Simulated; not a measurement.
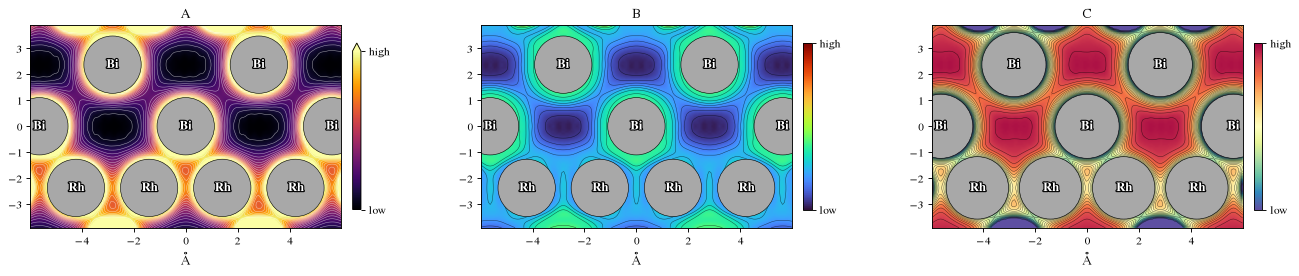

BiRh: 3 fields on the (110) plane of the conventional cell, with unlabelled colour scales. Grey discs cover the atomic cores.

Space group P6₃/mmc; computed without spin polarisation.

The calculation used DFT PBEsol, scalar-relativistic, plane waves, PAW.

### Match the panels to the quantities (electron localisation function, electrostatic potential energy of an electron and valence pseudo-density).

Panel A: valence pseudo-density. Panel B: electron localisation function. Panel C: electrostatic potential energy of an electron (low next to the atoms, rising into the space between them). From the grid: Bi–Rh (2.76 Å): ρ at the midpoint is about 0.37 e/Å³; the ELF is about 0.35 at the midpoint: no shared electron pair shows on this line. Rh–Rh (2.82 Å): ρ at the midpoint is about 0.3 e/Å³; the ELF is about 0.25 at the midpoint: no localised pair shows between them.

Timing: the PBEsol single point behind this (4 atoms in its input) needed 85 s of wall time on 2 threads of Intel Xeon at 2.5 GHz (Skylake/Cascade Lake), with a peak memory of 0.76 GiB. The host was shared, and the program was a development build.
